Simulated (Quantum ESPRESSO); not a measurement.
```yaml
crystal:
  lattice:
    - [-3.94380, 3.79956, -0.03935]
    - [-0.09208, -3.85228, -3.97455]
    - [-0.02781, -3.86672, 3.98898]
  atoms:
    - { symbol: Cs, position: [0.00000, 0.00000, 0.00000] }
```

Space group P-1; a cell that goes back to a database of computed crystals (as listed there, or changed since), not necessarily the ambient phase.

All numbers below come from Kohn-Sham DFT of a periodic cell, PBE, SSSP 1.3 efficiency PBE (Quantum ESPRESSO).

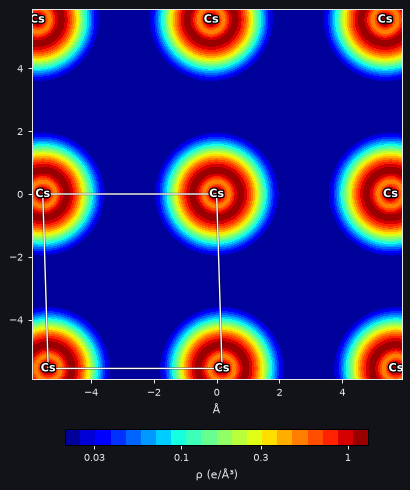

Cs. Valence pseudo-density on the (100) plane of the conventional cell.

### What do the fields say about this system?

The section cuts through Cs sites. Cs–Cs (5.56 Å): the density is about 0.01 e/Å³ at the midpoint. Between the atoms the lowest density in this plane is 0.008 e/Å³.

Run time: the PBE single point behind this took 2.3 min of wall time on one thread of Intel Xeon Platinum 8259CL (Skylake/Cascade Lake). The host was shared with other jobs. Quantum ESPRESSO was version 7.5.
